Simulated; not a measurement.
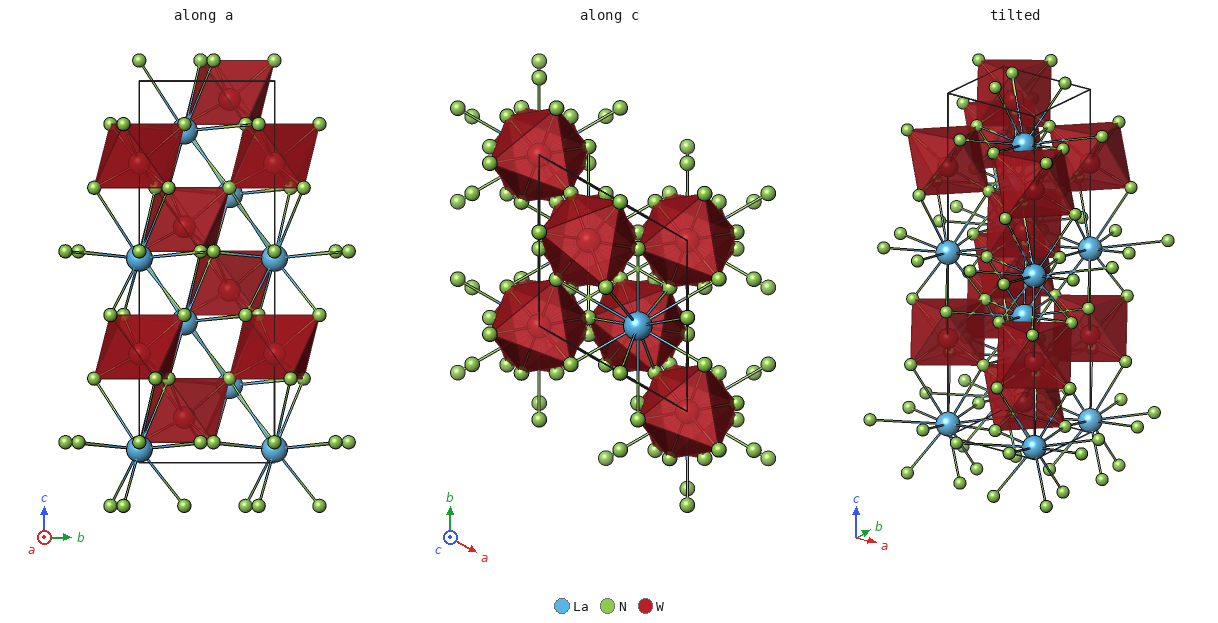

Polyhedral drawing of the structure, looking along the a axis, along the c axis and slightly off an axis. The parallelepiped is the conventional unit cell. Some atoms of the next cells are drawn as well.

The box has a = 5.70 Å, b = 5.70 Å, c = 13.94 Å, α = 90.00°, β = 90.00°, γ = 120.00°.

The composition is LaWN3.

Question: State the lattice type.

Answer: Rhombohedral (trigonal R) lattice; the crystal system is trigonal.

Question: What kind of network do the bonds form?

Answer: The bonds build a three-dimensional framework.

Question: State the type of polyhedra and their mode of sharing.

Answer: The polyhedra are WN6 octahedra; they share corners.

The model was built from a structure listed in the Materials Project. Earlier steps of the study, as a rule a relaxation of our own, may have changed the cell and positions, so they can lie some per cent off the listed ones. It went into a calculation with the program.

Timing: the PBE phonon run behind this took 3.2 min (wall time) on 8 threads of Intel Xeon Platinum 8259CL (Skylake/Cascade Lake), with a peak memory of 3.5 GiB. The host was shared, so the time is rough. The program was a development build.
